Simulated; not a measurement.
## Geometry relaxation, with input and output: GaSb (charge +0.5) (part 2 of 2)

The same run, continued: GaSb (2 atoms in the cell, total charge +0.5); DFT, PBE, plane waves, PAW, spin-polarised; cutoff 420 eV, 1×1×13 k-mesh, Gaussian smearing of 0.05 eV, collinear spins. The structure derives from an entry of the Crystallography Open Database. Some settings of this run were made unusual or wrong on purpose.

### Output, continued
```
relax step   5: F+E_penalty+E_count = -10263.28635591 eV  Δ(F+E_penalty+E_count) = -1.042e-3 eV  max|allowed force component| = 3.431e-2 eV/Å  Δτ_max = 0.0019 Å  P = -0.047 GPa  Ω = 436.997 Å³  energy of the carried Pulay correction = -9.175e-4 eV  fix = [a, b, alpha, beta, gamma]  reactions: a -0.060, b -0.075 GPa  (6 SCF iters, dr2 threshold 2.00e-7 eV, accepted)
Crystal: 2 atoms, lattice volume = 436.921 Å³
Basis set: ecut = 420 eV, 8545 PW (Γ), exchange–correlation on 128×128×72 points (8 copies of the dense FFT grid, shifted against one another)
preconditioner: auto → Resta (q_TF=auto, 1.721 Å⁻¹)  ε∞=1.3  [insulator: Δε(μ)=0.178 eV  Ē_g=13.833 eV  σ=0.050 eV  W_gap=0.93  n_scr=38 (ndim 8)  ℏωp=7.4 eV  f_vac=0.762  D(μ)=2.16/eV (n_scr^D=4)  ε∞_Penn≈1.3  vacuum switching on, ρ_ref=1.4e-2 e/Å³]
spin=Collinear: Resta preconditioning applied to the charge; magnetization (m = ρ↑ − ρ↓) channel mixes plain (no charge-response kernel on spin).
the starting moments were not kept: the SCF closed with an absolute magnetisation of 1.6e-5 μB, where they sum to 1 μB in size (2 sites). That is at most 0.1 of that sum. Measured as dr2_m measures the in/out step, that magnetisation stands 1.9e-11 eV from none, at or under the dr2_threshold of 7.4e-8 eV: it is no larger than a step whose dr2_m would equal this threshold.
SCF 6 converged in 7 iterations: F = -10263.286569 eV  dr2 = 2.49e-11
relax step   6: F+E_penalty+E_count = -10263.28656865 eV  Δ(F+E_penalty+E_count) = -2.127e-4 eV  max|allowed force component| = 1.575e-4 eV/Å  Δτ_max = 0.0016 Å  P = -0.045 GPa  Ω = 436.921 Å³  energy of the carried Pulay correction = -9.153e-4 eV  fix = [a, b, alpha, beta, gamma]  reactions: a -0.060, b -0.075 GPa  (7 SCF iters, dr2 threshold 7.36e-8 eV, accepted)
Initial wavefunctions: pseudopotential atomic-orbital guess (no wavefunctions were taken with the density)
iter 1 solved again at ethr=7.33e-7 eV; its pass at ethr=3.10e-3 eV (dr2=2.02e-4 eV) is discarded
SCF iter   1: F=—  HF=-10263.275582 eV  |F-HF|=—  |Δ(HF+E_count)|=         —  Δρ=1.39e-4 (↑1.39e-4 ↓1.39e-4)  dr2=8.07e-6  dr2_m=8.39e-12  M=0.000 μB ∫|m|=0.000 μB  β_m=0.30  ethr=7.33e-7  ⟨swp⟩=3.0  Hψ=2250  notcnv=0
preconditioner: auto → Resta (q_TF=auto, 1.721 Å⁻¹)  ε∞=1.3  [insulator: Δε(μ)=0.178 eV  Ē_g=13.827 eV  σ=0.050 eV  W_gap=0.93  n_scr=38 (ndim 8)  ℏωp=7.4 eV  f_vac=0.762  D(μ)=2.16/eV (n_scr^D=4)  ε∞_Penn≈1.3  vacuum switching on, ρ_ref=1.4e-2 e/Å³]
spin=Collinear: Resta preconditioning applied to the charge; magnetization (m = ρ↑ − ρ↓) channel mixes plain (no charge-response kernel on spin).
SCF iter   2: F=—  HF=-10263.280839 eV  |F-HF|=—  |Δ(HF+E_count)|=   5.26e-3  Δρ=9.73e-5 (↑9.73e-5 ↓9.73e-5)  dr2=3.82e-6  dr2_m=5.17e-12  M=0.000 μB ∫|m|=0.000 μB  β_m=0.59  ethr=2.93e-8  ⟨swp⟩=2.1  Hψ=376  notcnv=0
SCF iter   3: F=—  HF=-10263.287007 eV  |F-HF|=—  |Δ(HF+E_count)|=   6.17e-3  Δρ=1.46e-5 (↑1.46e-5 ↓1.46e-5)  dr2=5.77e-7  dr2_m=1.37e-12  M=0.000 μB ∫|m|=0.000 μB  β_m=0.53  ethr=1.39e-8  ⟨swp⟩=2.6  Hψ=400  notcnv=0
SCF iter   4: F=—  HF=-10263.287246 eV  |F-HF|=—  |Δ(HF+E_count)|=   2.39e-4  Δρ=1.57e-6 (↑1.57e-6 ↓1.55e-6)  dr2=7.67e-8  dr2_m=8.25e-13  M=0.000 μB ∫|m|=0.000 μB  β_m=0.52  ethr=2.10e-9  ⟨swp⟩=2.7  Hψ=336  notcnv=0
SCF iter   5: F=—  HF=-10263.287249 eV  |F-HF|=—  |Δ(HF+E_count)|=   3.29e-6  Δρ=6.15e-7 (↑6.15e-7 ↓5.98e-7)  dr2=2.12e-8  dr2_m=6.19e-13  M=0.000 μB ∫|m|=0.000 μB  β_m=0.75  ethr=2.79e-10  ⟨swp⟩=1.7  Hψ=297  notcnv=0
SCF iter   6: F=—  HF=-10263.287250 eV  |F-HF|=—  |Δ(HF+E_count)|=   1.55e-7  Δρ=3.16e-7 (↑3.16e-7 ↓3.09e-7)  dr2=2.35e-9  dr2_m=3.88e-13  M=0.000 μB ∫|m|=0.000 μB  β_m=0.62  ethr=7.71e-11  ⟨swp⟩=2.3  Hψ=400  notcnv=0
SCF iter   7: F=—  HF=-10263.287250 eV  |F-HF|=—  |Δ(HF+E_count)|=   1.01e-8  Δρ=8.84e-8 (↑8.84e-8 ↓7.42e-8)  dr2=4.95e-10  dr2_m=3.00e-13  M=0.000 μB ∫|m|=0.000 μB  β_m=0.78  ethr=8.55e-12  ⟨swp⟩=2.0  Hψ=394  notcnv=0
SCF iter   8: F=—  HF=-10263.287278 eV  |F-HF|=—  |Δ(HF+E_count)|=   2.86e-5  Δρ=2.77e-7 (↑2.77e-7 ↓2.74e-7)  dr2=2.28e-9  dr2_m=1.69e-13  M=0.000 μB ∫|m|=0.000 μB  β_m=0.78  ethr=1.80e-12  ⟨swp⟩=4.0  Hψ=556  notcnv=0
SCF iter   9: F=—  HF=-10263.287278 eV  |F-HF|=—  |Δ(HF+E_count)|=  8.55e-11  Δρ=2.75e-7 (↑2.75e-7 ↓2.72e-7)  dr2=2.26e-9  dr2_m=1.72e-13  M=0.000 μB ∫|m|=0.000 μB  β_m=0.77  ethr=1.80e-12  ⟨swp⟩=1.0  Hψ=266  notcnv=0
SCF iter  10: F=—  HF=-10263.287278 eV  |F-HF|=—  |Δ(HF+E_count)|=  2.38e-10  Δρ=2.66e-7 (↑2.66e-7 ↓2.65e-7)  dr2=1.93e-9  dr2_m=1.32e-13  M=0.000 μB ∫|m|=0.000 μB  β_m=0.88  ethr=1.80e-12  ⟨swp⟩=1.0  Hψ=266  notcnv=0
SCF iter  11: F=—  HF=-10263.287278 eV  |F-HF|=—  |Δ(HF+E_count)|=  8.93e-10  Δρ=2.61e-7 (↑2.61e-7 ↓2.59e-7)  dr2=1.80e-9  dr2_m=1.03e-13  M=0.000 μB ∫|m|=0.000 μB  β_m=0.68  ethr=1.80e-12  ⟨swp⟩=1.0  Hψ=266  notcnv=0
SCF iter  12: F=—  HF=-10263.287278 eV  |F-HF|=—  |Δ(HF+E_count)|=  8.44e-10  Δρ=2.71e-7 (↑2.71e-7 ↓2.69e-7)  dr2=2.02e-9  dr2_m=1.44e-13  M=0.000 μB ∫|m|=0.000 μB  β_m=0.60  ethr=1.80e-12  ⟨swp⟩=1.0  Hψ=266  notcnv=0
SCF iter  13: F=—  HF=-10263.287278 eV  |F-HF|=—  |Δ(HF+E_count)|=  2.53e-10  Δρ=2.65e-7 (↑2.65e-7 ↓2.63e-7)  dr2=1.91e-9  dr2_m=1.39e-13  M=0.000 μB ∫|m|=0.000 μB  β_m=0.56  ethr=1.80e-12  ⟨swp⟩=1.0  Hψ=266  notcnv=0
SCF iter  14: F=—  HF=-10263.287278 eV  |F-HF|=—  |Δ(HF+E_count)|=   1.39e-9  Δρ=2.93e-7 (↑2.93e-7 ↓2.91e-7)  dr2=2.36e-9  dr2_m=1.66e-13  M=0.000 μB ∫|m|=0.000 μB  β_m=0.59  ethr=1.80e-12  ⟨swp⟩=1.7  Hψ=276  notcnv=0
SCF iter  15: F=—  HF=-10263.287278 eV  |F-HF|=—  |Δ(HF+E_count)|=   4.15e-9  Δρ=2.00e-7 (↑2.00e-7 ↓1.99e-7)  dr2=1.08e-9  dr2_m=1.23e-13  M=0.000 μB ∫|m|=0.000 μB  β_m=0.79  ethr=1.80e-12  ⟨swp⟩=2.0  Hψ=324  notcnv=0
SCF iter  16: F=-10263.287278 eV  HF=-10263.287278 eV  |F-HF|=5.82e-11  |Δ(HF+E_count)|=   3.64e-9  Δρ=1.32e-8 (↑1.22e-8 ↓1.32e-8)  dr2=1.15e-12  dr2_m=6.55e-14  M=0.000 μB ∫|m|=0.000 μB  ethr=1.00e-12  ⟨swp⟩=5.0  Hψ=1227  notcnv=0
the starting moments were not kept: the SCF closed with an absolute magnetisation of 2.5e-6 μB, where they sum to 1 μB in size (2 sites). That is at most 0.1 of that sum. Measured as dr2_m measures the in/out step, that magnetisation stands 5.1e-13 eV from none, at or under the dr2_threshold of 7.2e-12 eV: it is no larger than a step whose dr2_m would equal this threshold.
SCF 7 converged in 16 iterations: F = -10263.287278 eV  dr2 = 1.15e-12
relax step   7: F+E_penalty+E_count = -10263.28727813 eV  Δ(F+E_penalty+E_count) = -7.095e-4 eV  max|allowed force component| = 1.594e-4 eV/Å  Δτ_max = 0.0000 Å  P = -0.045 GPa  Ω = 436.921 Å³  fix = [a, b, alpha, beta, gamma]  reactions: a -0.060, b -0.075 GPa  stress off target by 8.23e-4 GPa on what of the cell is left free  SCF on the basis re-selected at this cell (its energy is not comparable with the rows above)  (16 SCF iters)
```

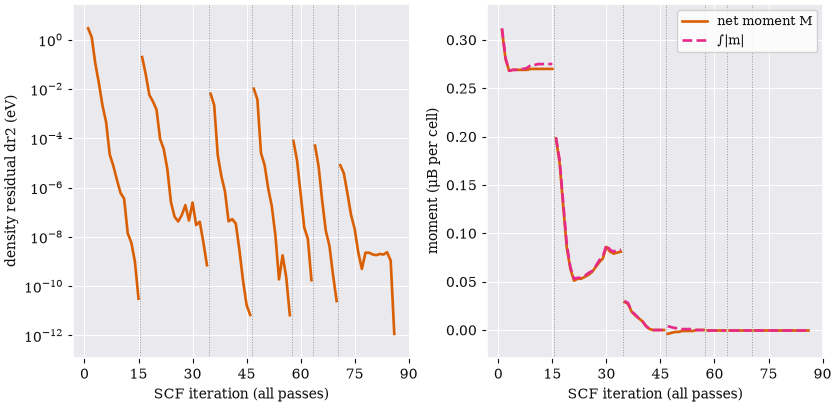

Figure 1. Convergence of the self-consistent field: density residual dr2 and magnetic moment against the SCF iteration. The dotted lines part the SCF passes of the relaxation: geometry steps, rejected trials and re-solves on a re-selected basis. The 7 passes take 6 to 19 iterations each, 86 in all. The net moment goes from 0.3 to 0.0 μB per cell, and ∫|m| falls to zero.

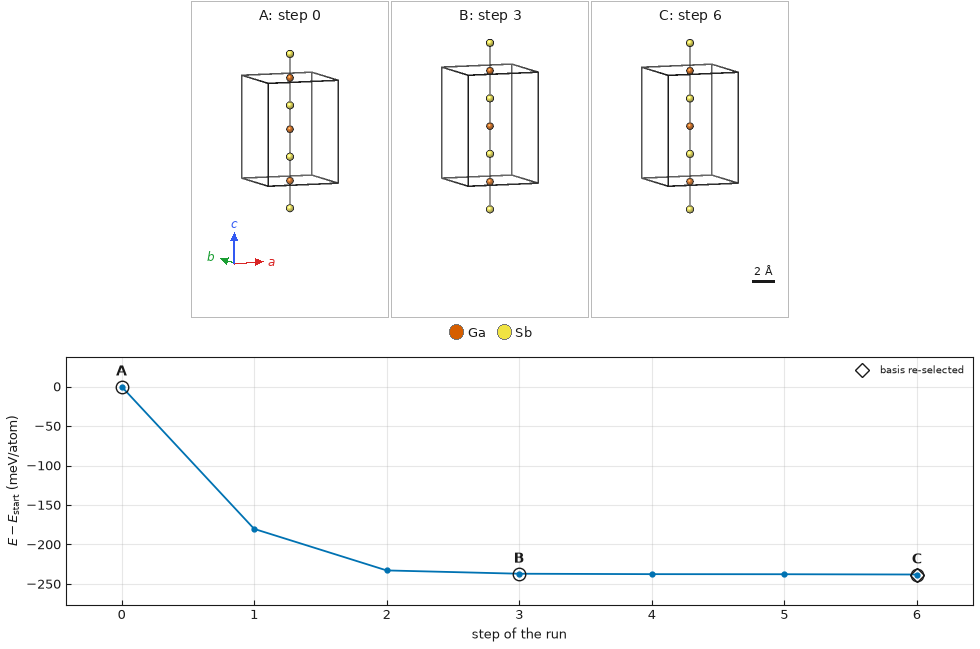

Figure 2. Frames of the relaxation (ball-and-stick view of the 2 repeat of the cell, with the vacuum cut short, with bonded neighbours outside it, seen slightly off an axis) above the curves, on which the letters mark them (the first geometry is step 0 here and step 1 in the log).

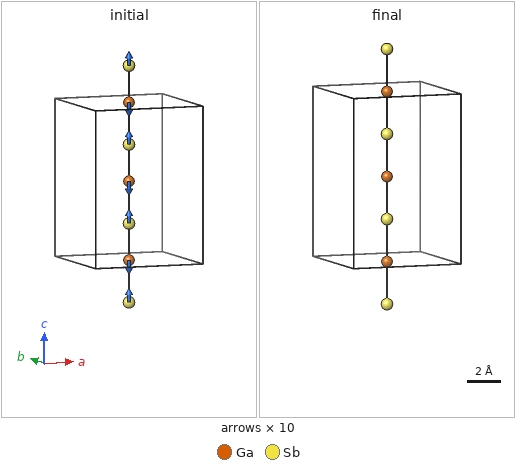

Figure 3. Before (left) and after (right) the relaxation, at one scale (ball-and-stick view of the 2 repeat of the cell, with the vacuum cut short, with bonded neighbours outside it, seen slightly off an axis). The blue arrows give the displacements (without the part carried along by the change of the cell), magnified 10 times. The largest moves relative to the cell, 0.091 Å, are those of Ga1 and Sb2. Largest moves by element: Sb 0.091 Å, Ga 0.091 Å. Along the periodic axis the drawn cell goes c 9.686 → 10.440 Å (+7.8 %). Among the contacts that change: Ga1–Sb2 2.252 → 2.610 Å. Over 5 geometry steps the energy falls by 238 meV per atom. Largest force component: 3.6 eV/Å at the start, 0.00016 eV/Å at the end. A last SCF at the same geometry on a re-selected plane-wave basis shifts the energy by −0.4 meV per atom. (Atoms are counted from 1 in the order of the input.)

```
basis re-selected at this cell: Δ(F+E_penalty+E_count) = -7.095e-4 eV, ΔP = -0.000 GPa vs the last step (what re-selecting the basis moved, of the pressure what is left beyond the Pulay correction that the steps carried, after the strain that the cell walked since its last selection, with what the two solves' SCF thresholds leave and, on support functions, any second-order correction that the steps lacked; it is no measure of the basis error at this ecutwfc). This SCF's stress stands 8.23e-4 GPa from its target on what of the cell is left free (relax.cell.stress_tol is 3.00e-2 GPa) and its largest allowed force component is 1.59e-4 eV/Å (relax.f_tol is 1.00e-2 eV/Å): within both
SCF converged after 16 iterations
Magnetization: 0.0000 μB (13.7500 up, 13.7500 down)
Absolute magnetization: 0.0000 μB (∫|ρ↑−ρ↓|, with the PAW one-centre terms)
Spin contamination: 0.0000 ħ² per cell (⟨S²⟩ above its minimum at these occupations)
Per-site moments (μB) at R_I (Å): [(-1.9481418821139456e-8, 1.0766343859272478), (7.502986770571396e-7, 1.0766343859272478)]
Free energy (F): -10263.287278 eV
Harris-Foulkes:  -10263.287278 eV  (|F-HF|=5.82e-11)
Internal energy: -10263.284582 eV  (E = F + TS)
E sigma→0 (E₀):  -10263.285930 eV
Entropy (-TS):   -0.002696 eV (-1.348 meV/atom)
Fermi energy:    -4.584434 eV
--- Per-component energies (eV) ---
  E_band       = -586.904181
  E_kinetic    = 316.176915
  E_local      = -7801.308382  (includes V_loc(G=0)·N_el)
  E_nonlocal   = 782.576569
  E_hartree    = 3578.965304
  E_xc         = -201.664629
  E_vxc        = -145.793769  (∫ρ·V_xc dr)
  E_paw        = -6558.703373  (= ΣΔE_a)
  E_vpaw       = -896.486070  (= ΣTr[D̂ρ^β])
  E_aug_tail   = -0.000115  (compensation charges beyond the density's cutoff)
  E_ewald      = -379.326870
  E_smearing   = -0.002696  (= −TS)
  E_closure    = -0.000000  (closes the sum)
  E_deformation_potential = 0.856269  (in the stress; not in F)
  Σ components = -10263.287278   (vs F -10263.287278, Δ=0.00e0)
--- Forces (eV/Å), atoms counted from 1 ---
  atom   1  Ga     0.00000000     0.00000000     0.00015943
  atom   2  Sb     0.00000000     0.00000000    -0.00015936
  max |Σ_I F_I| component: 6.57e-8 eV/Å
--- Stress (GPa, compression-positive) ---
       -0.060399       0.000000       0.000000
        0.000000      -0.075496       0.000000
        0.000000       0.000000       0.000823
  P = ⅓ Tr σ = -0.0450 GPa (-0.450 kbar)
--- Band table (eV; the first three rows and the last of 14) ---
  k-point 0 ↑: bands = ["-33.1047", "-33.0435", "-33.0430", "-32.9852", "-32.9852", "-19.4277", "-19.3550", "-19.3550", "-19.3387", "-19.3387", "-13.4865", "-7.1093", "-7.0831", "-5.0671", "-5.0648", "-0.2811", "-0.2792", "0.5459", "1.6494"]
  k-point 1 ↑: bands = ["-33.1045", "-33.0435", "-33.0430", "-32.9852", "-32.9852", "-19.4271", "-19.3550", "-19.3550", "-19.3390", "-19.3390", "-13.4670", "-7.9340", "-6.1746", "-5.0376", "-5.0354", "-0.4483", "-0.4463", "0.5770", "1.6813"]
  k-point 2 ↑: bands = ["-33.1037", "-33.0435", "-33.0430", "-32.9852", "-32.9852", "-19.4256", "-19.3550", "-19.3550", "-19.3398", "-19.3398", "-13.4099", "-8.6809", "-5.1752", "-4.9511", "-4.9488", "-0.8504", "-0.8482", "0.6699", "1.7767"]
  k-point 6 ↓: bands = ["-33.1001", "-33.0433", "-33.0428", "-32.9852", "-32.9852", "-19.4182", "-19.3550", "-19.3550", "-19.3436", "-19.3436", "-13.0369", "-10.4566", "-4.3331", "-4.3310", "-2.4335", "-2.4311", "-0.5865", "0.8531", "1.7875"]
--- Relaxed structure (6 steps of the walk, 6 accepted, 1 SCFs on fresh bases) ---
  F+E_penalty+E_count = -10263.28727813 eV   max|allowed force component| = 1.594e-4 eV/Å   (the final SCF, on the basis selected at the relaxed cell)
  cell:  # Å, volume = 436.9205 Å³
    - [9.0, 0.0, 0.0]
    - [0.0, 9.3, 0.0]
    - [0.0, 0.0, 5.220077706130925]
  atoms:
    - { symbol: Ga, position: [0.5, 0.5, -0.01750154205582216] }
    - { symbol: Sb, position: [0.5, 0.5, 0.48250154205582213] }
```

### Trajectory as extended XYZ (Å, eV, eV/Å), 7 frames, from step=1 to step=7
```
2
Lattice="9.0000 0.0000 0.0000 0.0000 9.3000 0.0000 0.0000 0.0000 4.8432" Properties=species:S:1:pos:R:3:forces:R:3 step=1 energy=-10262.81107 pressure_GPa=0.85
Ga    4.5000    4.6500    0.0000    0.0000   0.0000  -3.6104
Sb    4.5000    4.6500    2.2521    0.0000   0.0000   3.6104
2
Lattice="9.0000 0.0000 0.0000 0.0000 9.3000 0.0000 0.0000 0.0000 4.9290" Properties=species:S:1:pos:R:3:forces:R:3 step=2 energy=-10263.17167 pressure_GPa=0.64
Ga    4.5000    4.6500   -0.0840    0.0000   0.0000  -0.0821
Sb    4.5000    4.6500    2.3759    0.0000   0.0000   0.0821
2
Lattice="9.0000 0.0000 0.0000 0.0000 9.3000 0.0000 0.0000 0.0000 5.0895" Properties=species:S:1:pos:R:3:forces:R:3 step=3 energy=-10263.27692 pressure_GPa=0.27
Ga    4.5000    4.6500   -0.0945    0.0000   0.0000   0.1425
Sb    4.5000    4.6500    2.4611    0.0000   0.0000  -0.1425
2
Lattice="9.0000 0.0000 0.0000 0.0000 9.3000 0.0000 0.0000 0.0000 5.2257" Properties=species:S:1:pos:R:3:forces:R:3 step=4 energy=-10263.28531 pressure_GPa=-0.06
Ga    4.5000    4.6500   -0.0952    0.0000   0.0000   0.0731
Sb    4.5000    4.6500    2.5251    0.0000   0.0000  -0.0731
2
Lattice="9.0000 0.0000 0.0000 0.0000 9.3000 0.0000 0.0000 0.0000 5.2210" Properties=species:S:1:pos:R:3:forces:R:3 step=5 energy=-10263.28636 pressure_GPa=-0.05
Ga    4.5000    4.6500   -0.0931    0.0000   0.0000   0.0343
Sb    4.5000    4.6500    2.5209    0.0000   0.0000  -0.0343
2
Lattice="9.0000 0.0000 0.0000 0.0000 9.3000 0.0000 0.0000 0.0000 5.2201" Properties=species:S:1:pos:R:3:forces:R:3 step=6 energy=-10263.28657 pressure_GPa=-0.04
Ga    4.5000    4.6500   -0.0914    0.0000   0.0000   0.0002
Sb    4.5000    4.6500    2.5187    0.0000   0.0000  -0.0002
2
Lattice="9.0000 0.0000 0.0000 0.0000 9.3000 0.0000 0.0000 0.0000 5.2201" Properties=species:S:1:pos:R:3:forces:R:3 step=7 energy=-10263.28728 pressure_GPa=-0.05
Ga    4.5000    4.6500   -0.0914    0.0000   0.0000   0.0002
Sb    4.5000    4.6500    2.5187    0.0000   0.0000  -0.0002
```

The run was set up as follows.

### The input
```yaml
crystal:
  lattice:
    - [9.0, 0.0, 0.0]
    - [0.0, 9.3, 0.0]
    - [0.0, 0.0, 4.8432099541]
  atoms:
    - { symbol: Ga, position: [0.5, 0.5, 0.0], spin: 0.5 }
    - { symbol: Sb, position: [0.5, 0.5, 0.465], spin: 0.5 }
basis:
  ecutwfc: 420
kpoints:
  mp_grid: { grid: [1, 1, 13] }
hamiltonian:
  xc: pbe
scf:
  occupations: { method: gaussian, width: 0.05 }
  max_iter: 50
output:
  forces: true
  eigenvalues: true
  stress: true
magnetization:
  spin_polarized: true
relax:
  adjacent_minimum: "off"
  f_tol: 0.01
  max_steps: 45
  cell: { fix: [a, b, alpha, beta, gamma], stress_tol: 0.03 }
total_charge: 0.5
```

Command:
```bash
dft run input.yaml --threads 2 --pin off --max-ram 5120MiB --backend cpu --events-out ev --progress --plain --runs-dir out
```

### Outcome

| quantity | value |
| --- | --- |
| outcome | converged |
| electrons treated | 27.500 |
| free energy | −10263.2873 eV |
| Fermi energy | −4.584 eV |
| gap on the k-point mesh | none (metallic) |
| net moment of the cell | 0.00 μB |
| integrated absolute moment | 0.00 μB |
| final volume | 436.92 Å³ |
| largest force (length of the vector) at the end | under 0.001 eV/Å |
| hardware | 2 threads of AMD EPYC (Zen 5), 450 GiB of memory available, shared host |
| wall time | 33 s (CPU time 64 s) |
| peak memory | 0.68 GiB |

### Diagnosis

A setting was made wrong on purpose: a charge that the system can't hold (`total_charge`). So large a charge makes the cell unphysical, and its energy depends on the uniform background. The program still converged; that alone doesn't make its numbers results for the intended system. The program warns: starting moments were lost or changed.
